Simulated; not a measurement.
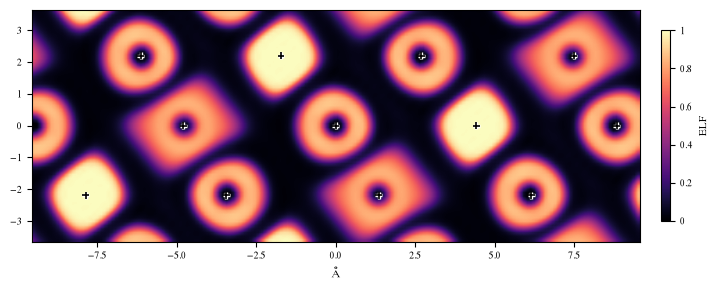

The ELF on a plane through atoms (crosses mark nuclei in the plane).

Computed with DFT, HSE06, plane waves, PAW.

Candidates:
A. P2Ru, a = 5.14 Å, b = 5.93 Å, c = 2.91 Å, α = 90.00°, β = 90.00°, γ = 90.00°. Space group Pnnm; a cell that goes back to a database of computed crystals (as listed there, or changed since), not necessarily the ambient phase; started from the database structure prototype, which need not be the ambient phase; changed on purpose from its base cell (hydrostatic strain +0.4%); computed pressure about −6 GPa in this cell; computed without spin polarisation.
B. Sr2HN, a = 3.81 Å, b = 3.81 Å, c = 18.42 Å, α = 90.00°, β = 90.00°, γ = 120.00°. Space group R-3m; a cell that goes back to a database of computed crystals (as listed there, or changed since), not necessarily the ambient phase; started from the database structure prototype, which need not be the ambient phase; changed on purpose from its base cell (uniaxial z strain -2.7%).
C. LuIO, a = 3.64 Å, b = 3.64 Å, c = 9.47 Å, α = 90.00°, β = 90.00°, γ = 90.00°. Space group P4/nmm; started from the measured structure prototype, which need not be the ambient phase; changed on purpose from its base cell (epitaxial xy strain -5.2%); computed pressure about 9 GPa in this cell.

Which candidate gave the map?

Candidate B: Sr2HN on the (110) plane of the conventional cell, which holds Sr, H and N. Sr–N (2.58 Å): the ELF peaks at about 0.80 in the valence shell of N, 0.7 Å from its nucleus, and drops to about 0.10 between the two atoms (an ionic contact with no shared pair). Sr–H (2.79 Å): the ELF climbs to about 1 towards the hydrogen.

Time and hardware: 3 timed runs behind this (HSE06 single point; inputs of 4 to 6 atoms) took 49 s to 1.8 min of wall time each, on 4 threads of Intel Xeon 6975P-C (Granite Rapids) or Intel Xeon Platinum 8259CL (Skylake/Cascade Lake). Launch command: `dft run input.yaml --threads 4 --pin off --max-ram 4608MiB --backend cpu --events-out ev --progress --plain --runs-dir out`. The hosts were shared with other jobs. The program was a development build.
